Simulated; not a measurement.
**Zn12In4Ga3O24: geometry relaxation (part 1 of 4)**

The run: geometry relaxation of Zn12In4Ga3O24 (defect cell, 43 atoms in the cell). Method and program: DFT PBE, scalar-relativistic, plane waves, PAW, spin-polarised.

The structure derives from a Materials Project entry.

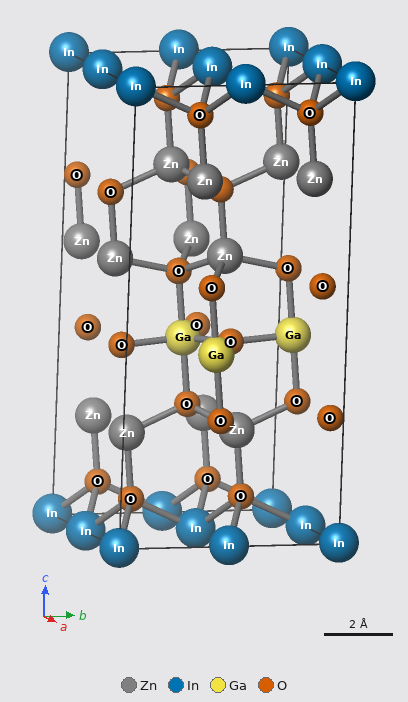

**Figure 1.** The input geometry (ball-and-stick view of the cell of the calculation, seen slightly off an axis). An atom can appear more than once, as a periodic image.

Input file:
```yaml
crystal:
  lattice:
    - [-3.336978, -5.779815, 1.0e-06]
    - [3.336978, -5.779815, 1.0e-06]
    - [0.0, -1.926605, 14.041519]
  atoms:
    - { symbol: Zn, position: [0.869515, 0.869515, 0.78291] }
    - { symbol: Zn, position: [0.869515, 0.369515, 0.78291] }
    - { symbol: Zn, position: [0.369515, 0.869515, 0.78291] }
    - { symbol: Zn, position: [0.369515, 0.369515, 0.78291] }
    - { symbol: Zn, position: [0.629442, 0.629442, 0.223347] }
    - { symbol: Zn, position: [0.629442, 0.129442, 0.223347] }
    - { symbol: Zn, position: [0.129442, 0.629442, 0.223347] }
    - { symbol: Zn, position: [0.129442, 0.129442, 0.223347] }
    - { symbol: Zn, position: [0.567136, 0.567136, 0.597183] }
    - { symbol: Zn, position: [0.567136, 0.067136, 0.597183] }
    - { symbol: Zn, position: [0.067136, 0.567136, 0.597183] }
    - { symbol: Zn, position: [0.067136, 0.067136, 0.597183] }
    - { symbol: In, position: [0.999552, 0.999552, 0.002688] }
    - { symbol: In, position: [0.999552, 0.499552, 0.002688] }
    - { symbol: In, position: [0.499552, 0.999552, 0.002688] }
    - { symbol: In, position: [0.499552, 0.499552, 0.002688] }
    - { symbol: Ga, position: [0.931414, 0.431414, 0.411517] }
    - { symbol: Ga, position: [0.431414, 0.931414, 0.411517] }
    - { symbol: Ga, position: [0.431414, 0.431414, 0.411517] }
    - { symbol: O, position: [0.543398, 0.543398, 0.739613] }
    - { symbol: O, position: [0.543398, 0.043398, 0.739613] }
    - { symbol: O, position: [0.043398, 0.543398, 0.739613] }
    - { symbol: O, position: [0.043398, 0.043398, 0.739613] }
    - { symbol: O, position: [0.956329464, 0.9536039847, 0.2701390347], spin: 0.5 }
    - { symbol: O, position: [0.955124, 0.455124, 0.269256] }
    - { symbol: O, position: [0.455124, 0.955124, 0.269256] }
    - { symbol: O, position: [0.455124, 0.455124, 0.269256] }
    - { symbol: O, position: [0.9089320431, 0.9108738616, 0.5523418704], spin: 0.5 }
    - { symbol: O, position: [0.90764, 0.40764, 0.554161] }
    - { symbol: O, position: [0.40764, 0.90764, 0.554161] }
    - { symbol: O, position: [0.40764, 0.40764, 0.554161] }
    - { symbol: O, position: [0.597866, 0.597866, 0.412804] }
    - { symbol: O, position: [0.5987390856, 0.1012256201, 0.4115645063], spin: 0.5 }
    - { symbol: O, position: [0.0964960417, 0.5977233177, 0.4112900394], spin: 0.5 }
    - { symbol: O, position: [0.106887779, 0.0974908328, 0.4133873476], spin: 0.5 }
    - { symbol: O, position: [0.653052, 0.653052, 0.081688] }
    - { symbol: O, position: [0.653052, 0.153052, 0.081688] }
    - { symbol: O, position: [0.153052, 0.653052, 0.081688] }
    - { symbol: O, position: [0.153052, 0.153052, 0.081688] }
    - { symbol: O, position: [0.84586, 0.84586, 0.924839] }
    - { symbol: O, position: [0.84586, 0.34586, 0.924839] }
    - { symbol: O, position: [0.34586, 0.84586, 0.924839] }
    - { symbol: O, position: [0.34586, 0.34586, 0.924839] }
magnetization:
  spin_polarized: true
basis:
  ecutwfc: 420
  fft_grid_basis: typed
kpoints:
  mp_grid: { grid: [2, 2, 1] }
hamiltonian:
  xc: pbe
  pseudopotentials: { kind: paw }
scf:
  occupations: { method: gaussian, width: 0.05 }
output:
  forces: true
  stress: false
  eigenvalues: false
  bader: false
  write_density: false
  volumetric_format: npy
  populations: true
relax:
  adjacent_minimum: "off"
  max_steps: 30
  f_tol: 0.05
```

Hardware: 4 threads of Intel Xeon @ 2.50GHz (Skylake/Cascade Lake), 32 GiB of memory available, shared host.

Command:
```bash
dft run input.yaml --threads 4 --pin off --max-ram 10240MiB --backend cpu --events-out ev --progress --plain --runs-dir out
```

What the program printed:
```
settings of this run that can trade accuracy for cost: output.eigenvalues: false. Do not mix this run's numbers with those of runs without the same settings; the input reference describes each key
Engine: dft, x86_64-unknown-linux-gnu
Pseudopotentials: kind: paw
Pseudopotential: Zn, paw, valence charge 12, recommended cutoff 420 eV (normal), Zn.paw
Pseudopotential: In, paw, valence charge 13, recommended cutoff 420 eV (normal), In.paw
Pseudopotential: Ga, paw, valence charge 13, recommended cutoff 420 eV (normal), Ga.paw
Pseudopotential: O, paw, valence charge 6, recommended cutoff 420 eV (normal), O.paw
Functional definition: PBE
  parameter kappa = 0.804
  parameter beta = 0.06672455060314922
  exchange = pbe_x(kappa = kappa, mu = beta*pi^2/3)
  correlation = pbe_c(beta = beta)
Crystal: 43 atoms, lattice volume = 541.641 Å³
Basis set: ecut = 420 eV, 10587 PW (Γ), exchange–correlation on 90×90×192 points (8 copies of the dense FFT grid, shifted against one another)
Bands: 234, of which v1, the nominal top of the filled ones, is band 190 counted from 1 (189 counted from 0)
Symmetry: 1 space group operations
Space group: P1 (ITA 1), of the structure as read, at distance tolerance 8.2e-5 Å
Magnetic group: BNS 1.1 (UNI 1), of the structure as read, at distance tolerance 8.2e-5 Å
k-points: 4
Non-local potential: Zn, projectors of the file, l = 0: 2, l = 1: 2, l = 2: 3, l = 3: 1
Non-local potential: In, projectors of the file, l = 0: 2, l = 1: 2, l = 2: 2, l = 3: 2
Non-local potential: Ga, projectors of the file, l = 0: 2, l = 1: 2, l = 2: 3, l = 3: 1
Non-local potential: O, projectors of the file, l = 0: 2, l = 1: 2, l = 2: 1
PAW form: soft (Blöchl's): semilocal exchange-correlation on the pseudo side does not see the compensation charge
PAW one-centre angular grid: Zn, 590 points (default); XC on 64 Gauss nodes
PAW one-centre angular grid: In, 590 points (default); XC on 64 Gauss nodes
PAW one-centre angular grid: Ga, 590 points (default); XC on 64 Gauss nodes
PAW one-centre angular grid: O, 110 points (default); XC on 64 Gauss nodes
Initial density: superposition of atomic densities (chi_scale 0.1, normalization cell, long waves 67 % of neutral atoms (reshape's long-wave potential 1.67 eV rms, cloud 2.08 Å wide))
Starting moments: Σ|m| = 2.5 μB on 5 of 43 sites
Initial wavefunctions: pseudopotential atomic-orbital guess
Functional: x = pbe(κ = 0.804, μ = 0.2195149727645171), c = pbe(β = 0.06672455060314922)
SCF iter   1: F=—  HF=-87196.941744 eV  |F-HF|=—  |Δ(HF+E_count)|=         —  Δρ=5.04e-2 (↑4.82e-2 ↓5.04e-2)  dr2=3.32e1  dr2_m=4.10e-1  M=3.000 μB ∫|m|=3.193 μB  β_m=0.30  ethr=3.10e-3  ⟨swp⟩=6.0  Hψ=6789  notcnv=0
preconditioner: auto → Kerker (q_TF=auto, 2.571 Å⁻¹)  [metal: Δε(μ)=0.001 eV  Ē_g=15.061 eV  σ=0.050 eV  W_gap=0.01  n_scr=156 (ndim 8)  ℏωp=31.1 eV  f_vac=0.010  D(μ)=16.19/eV (n_scr^D=126)]
spin=Collinear: Kerker preconditioning applied to the charge; magnetization (m = ρ↑ − ρ↓) channel mixes plain (no charge-response kernel on spin).
SCF iter   2: F=—  HF=-87190.896160 eV  |F-HF|=—  |Δ(HF+E_count)|=    6.05e0  Δρ=3.17e-2 (↑2.92e-2 ↓3.17e-2)  dr2=1.39e1  dr2_m=3.09e-1  M=3.000 μB ∫|m|=3.189 μB  β_m=0.30  ethr=3.10e-3  ⟨swp⟩=2.0  Hψ=3254  notcnv=0  defer=306
SCF iter   3: F=—  HF=-87188.301807 eV  |F-HF|=—  |Δ(HF+E_count)|=    2.59e0  Δρ=2.51e-2 (↑1.32e-2 ↓2.51e-2)  dr2=8.27e0  dr2_m=5.01e-1  M=3.000 μB ∫|m|=3.225 μB  β_m=0.30  ethr=3.10e-3  ⟨swp⟩=2.2  Hψ=3207  notcnv=0  defer=306
SCF iter   4: F=—  HF=-87187.310021 eV  |F-HF|=—  |Δ(HF+E_count)|=   9.92e-1  Δρ=1.31e-2 (↑7.94e-3 ↓1.31e-2)  dr2=2.87e0  dr2_m=1.45e-1  M=3.000 μB ∫|m|=3.214 μB  β_m=0.30  ethr=2.18e-3  ⟨swp⟩=1.5  Hψ=2172  notcnv=0  defer=306
SCF iter   5: F=—  HF=-87187.071510 eV  |F-HF|=—  |Δ(HF+E_count)|=   2.39e-1  Δρ=1.33e-2 (↑5.22e-3 ↓1.33e-2)  dr2=2.10e0  dr2_m=2.18e-1  M=3.000 μB ∫|m|=3.243 μB  β_m=0.30  ethr=7.57e-4  ⟨swp⟩=2.0  Hψ=2957  notcnv=0  defer=306
SCF iter   6: F=—  HF=-87187.125590 eV  |F-HF|=—  |Δ(HF+E_count)|=   5.41e-2  Δρ=1.29e-2 (↑4.45e-3 ↓1.29e-2)  dr2=1.87e0  dr2_m=1.78e-1  M=3.000 μB ∫|m|=3.254 μB  β_m=0.30  ethr=5.54e-4  ⟨swp⟩=2.0  Hψ=2055  notcnv=0  defer=306
SCF iter   7: F=—  HF=-87187.119463 eV  |F-HF|=—  |Δ(HF+E_count)|=   6.13e-3  Δρ=5.45e-3 (↑3.34e-3 ↓5.45e-3)  dr2=5.82e-1  dr2_m=3.35e-2  M=3.000 μB ∫|m|=3.258 μB  β_m=0.30  ethr=4.93e-4  ⟨swp⟩=2.0  Hψ=2537  notcnv=0  defer=306
SCF iter   8: F=—  HF=-87187.213073 eV  |F-HF|=—  |Δ(HF+E_count)|=   9.36e-2  Δρ=1.45e-2 (↑3.04e-3 ↓1.45e-2)  dr2=2.39e0  dr2_m=1.94e-1  M=3.000 μB ∫|m|=3.270 μB  β_m=0.30  ethr=1.54e-4  ⟨swp⟩=2.4  Hψ=2082  notcnv=0  defer=294
SCF iter   9: F=—  HF=-87187.127422 eV  |F-HF|=—  |Δ(HF+E_count)|=   8.57e-2  Δρ=8.30e-3 (↑3.05e-3 ↓8.30e-3)  dr2=9.79e-1  dr2_m=4.90e-2  M=3.000 μB ∫|m|=3.261 μB  β_m=0.30  ethr=1.54e-4  ⟨swp⟩=2.1  Hψ=2154  notcnv=0  defer=290
SCF iter  10: F=—  HF=-87187.115666 eV  |F-HF|=—  |Δ(HF+E_count)|=   1.18e-2  Δρ=7.25e-3 (↑2.10e-3 ↓7.25e-3)  dr2=4.35e-1  dr2_m=8.66e-2  M=3.000 μB ∫|m|=3.283 μB  β_m=0.30  ethr=1.54e-4  ⟨swp⟩=2.0  Hψ=2982  notcnv=0  defer=290
SCF iter  11: F=—  HF=-87187.116678 eV  |F-HF|=—  |Δ(HF+E_count)|=   1.01e-3  Δρ=5.49e-3 (↑1.68e-3 ↓5.49e-3)  dr2=2.87e-1  dr2_m=4.82e-2  M=3.000 μB ∫|m|=3.286 μB  β_m=0.30  ethr=1.15e-4  ⟨swp⟩=1.1  Hψ=2086  notcnv=0  defer=290
SCF iter  12: F=—  HF=-87187.144148 eV  |F-HF|=—  |Δ(HF+E_count)|=   2.75e-2  Δρ=7.20e-3 (↑2.27e-3 ↓7.20e-3)  dr2=5.78e-1  dr2_m=3.96e-2  M=3.000 μB ∫|m|=3.277 μB  β_m=0.30  ethr=7.57e-5  ⟨swp⟩=2.0  Hψ=3068  notcnv=0  defer=290
Mixer restart at iter 12: flushing history
spin-set hold released at iteration 12 (site moments contracting): the magnetisation degrees of freedom join the quasi-Newton model from the next iteration; the mixer history was flushed
SCF iter  13: F=—  HF=-87187.139306 eV  |F-HF|=—  |Δ(HF+E_count)|=   4.84e-3  Δρ=6.60e-3 (↑1.33e-3 ↓6.60e-3)  dr2=3.66e-1  dr2_m=5.96e-2  M=3.000 μB ∫|m|=3.293 μB  β_m=0.24  ethr=7.57e-5  ⟨swp⟩=2.0  Hψ=3102  notcnv=0  defer=290
SCF iter  14: F=—  HF=-87187.124145 eV  |F-HF|=—  |Δ(HF+E_count)|=   1.52e-2  Δρ=2.82e-3 (↑1.21e-3 ↓2.82e-3)  dr2=9.94e-2  dr2_m=1.76e-2  M=3.000 μB ∫|m|=3.292 μB  β_m=0.24  ethr=7.57e-5  ⟨swp⟩=1.9  Hψ=1950  notcnv=0  defer=290
SCF iter  15: F=—  HF=-87187.126820 eV  |F-HF|=—  |Δ(HF+E_count)|=   2.68e-3  Δρ=1.56e-3 (↑9.92e-4 ↓1.56e-3)  dr2=6.67e-2  dr2_m=6.40e-3  M=3.000 μB ∫|m|=3.295 μB  β_m=0.20  ethr=2.62e-5  ⟨swp⟩=1.6  Hψ=1924  notcnv=0  defer=290
SCF iter  16: F=—  HF=-87187.128013 eV  |F-HF|=—  |Δ(HF+E_count)|=   1.19e-3  Δρ=8.44e-4 (↑6.64e-4 ↓8.44e-4)  dr2=5.33e-2  dr2_m=7.59e-4  M=3.000 μB ∫|m|=3.301 μB  β_m=0.36  ethr=1.76e-5  ⟨swp⟩=1.8  Hψ=2460  notcnv=0  defer=289
SCF iter  17: F=—  HF=-87187.126108 eV  |F-HF|=—  |Δ(HF+E_count)|=   1.91e-3  Δρ=1.27e-3 (↑2.82e-4 ↓1.27e-3)  dr2=3.66e-2  dr2_m=2.05e-3  M=3.000 μB ∫|m|=3.308 μB  β_m=0.68  ethr=1.41e-5  ⟨swp⟩=1.5  Hψ=2385  notcnv=0  defer=289
SCF iter  18: F=—  HF=-87187.125161 eV  |F-HF|=—  |Δ(HF+E_count)|=   9.47e-4  Δρ=5.26e-4 (↑2.75e-4 ↓5.26e-4)  dr2=2.37e-2  dr2_m=2.22e-4  M=3.000 μB ∫|m|=3.306 μB  β_m=0.67  ethr=9.65e-6  ⟨swp⟩=2.0  Hψ=2383  notcnv=0  defer=289
SCF iter  19: F=—  HF=-87187.122204 eV  |F-HF|=—  |Δ(HF+E_count)|=   2.96e-3  Δρ=7.58e-4 (↑2.52e-4 ↓7.58e-4)  dr2=8.55e-3  dr2_m=4.78e-4  M=3.000 μB ∫|m|=3.306 μB  β_m=0.66  ethr=6.25e-6  ⟨swp⟩=2.0  Hψ=2553  notcnv=0  defer=289
SCF iter  20: F=—  HF=-87187.121823 eV  |F-HF|=—  |Δ(HF+E_count)|=   3.81e-4  Δρ=6.97e-4 (↑2.18e-4 ↓6.97e-4)  dr2=6.67e-3  dr2_m=4.49e-4  M=3.000 μB ∫|m|=3.306 μB  β_m=0.57  ethr=2.26e-6  ⟨swp⟩=2.0  Hψ=3276  notcnv=0  defer=289
SCF iter  21: F=—  HF=-87187.121204 eV  |F-HF|=—  |Δ(HF+E_count)|=   6.19e-4  Δρ=4.44e-4 (↑1.08e-4 ↓4.44e-4)  dr2=1.62e-3  dr2_m=2.56e-4  M=3.000 μB ∫|m|=3.306 μB  β_m=0.61  ethr=1.76e-6  ⟨swp⟩=2.0  Hψ=2593  notcnv=0  defer=289
SCF iter  22: F=—  HF=-87187.121145 eV  |F-HF|=—  |Δ(HF+E_count)|=   5.90e-5  Δρ=2.18e-4 (↑7.74e-5 ↓2.18e-4)  dr2=5.40e-4  dr2_m=6.98e-5  M=3.000 μB ∫|m|=3.306 μB  β_m=0.70  ethr=4.29e-7  ⟨swp⟩=2.0  Hψ=2644  notcnv=0  defer=289
SCF iter  23: F=—  HF=-87187.121166 eV  |F-HF|=—  |Δ(HF+E_count)|=   2.01e-5  Δρ=2.12e-4 (↑7.21e-5 ↓2.12e-4)  dr2=5.85e-4  dr2_m=3.68e-5  M=3.000 μB ∫|m|=3.306 μB  β_m=0.58  ethr=1.43e-7  ⟨swp⟩=2.0  Hψ=3017  notcnv=0  defer=289
SCF iter  24: F=—  HF=-87187.121129 eV  |F-HF|=—  |Δ(HF+E_count)|=   3.68e-5  Δρ=1.61e-4 (↑3.21e-5 ↓1.61e-4)  dr2=2.72e-4  dr2_m=3.39e-5  M=3.000 μB ∫|m|=3.305 μB  β_m=0.51  ethr=1.43e-7  ⟨swp⟩=2.0  Hψ=3075  notcnv=0  defer=289
SCF iter  25: F=—  HF=-87187.121121 eV  |F-HF|=—  |Δ(HF+E_count)|=   8.11e-6  Δρ=6.39e-5 (↑2.01e-5 ↓6.39e-5)  dr2=9.67e-5  dr2_m=5.08e-6  M=3.000 μB ∫|m|=3.305 μB  β_m=0.65  ethr=7.17e-8  ⟨swp⟩=1.5  Hψ=1898  notcnv=0  defer=289
SCF iter  26: F=—  HF=-87187.121120 eV  |F-HF|=—  |Δ(HF+E_count)|=   5.41e-7  Δρ=8.26e-5 (↑1.46e-5 ↓8.26e-5)  dr2=1.08e-4  dr2_m=7.63e-6  M=3.000 μB ∫|m|=3.305 μB  β_m=0.57  ethr=1.65e-8  ⟨swp⟩=3.0  Hψ=4506  notcnv=0
SCF iter  27: F=-87187.121088 eV  HF=-87187.121116 eV  |F-HF|=2.79e-5  |Δ(HF+E_count)|=   4.07e-6  Δρ=2.33e-5 (↑1.19e-5 ↓2.33e-5)  dr2=3.09e-5  dr2_m=5.73e-7  M=3.000 μB ∫|m|=3.305 μB  ethr=1.65e-8  ⟨swp⟩=2.0  Hψ=4678  notcnv=0
SCF 1 converged in 27 iterations: F = -87187.121088 eV  dr2 = 3.09e-5
  greatest PAW one-centre occupation: 0.998 electrons in one spin orbital (limit 2), on the Ga atom at site 17 (counted from 0), in its partial waves of l = 2
relax step   1: F+E_penalty+E_count = -87187.12108818 eV  Δ(F+E_penalty+E_count) = +0.000e0 eV  max|allowed force component| = 1.453e0 eV/Å  Δτ_max = 0.0000 Å  (27 SCF iters, dr2 threshold 6.25e-5 eV, accepted)
Initial density: handed on by an earlier stage of this run
Starting moments: Σ|m| = 2.5 μB on 5 of 43 sites; this step starts from the density that it was given
Initial wavefunctions: those handed on with the density
iter 1 solved again at ethr=6.31e-4 eV; its pass at ethr=3.10e-3 eV (dr2=2.39e0 eV) is discarded
```

Timing: the run behind this (43 atoms in its input) took 3.6 min on 4 threads of Intel Xeon Platinum 8259CL (Skylake/Cascade Lake). The machine was shared, and the program was a development build.
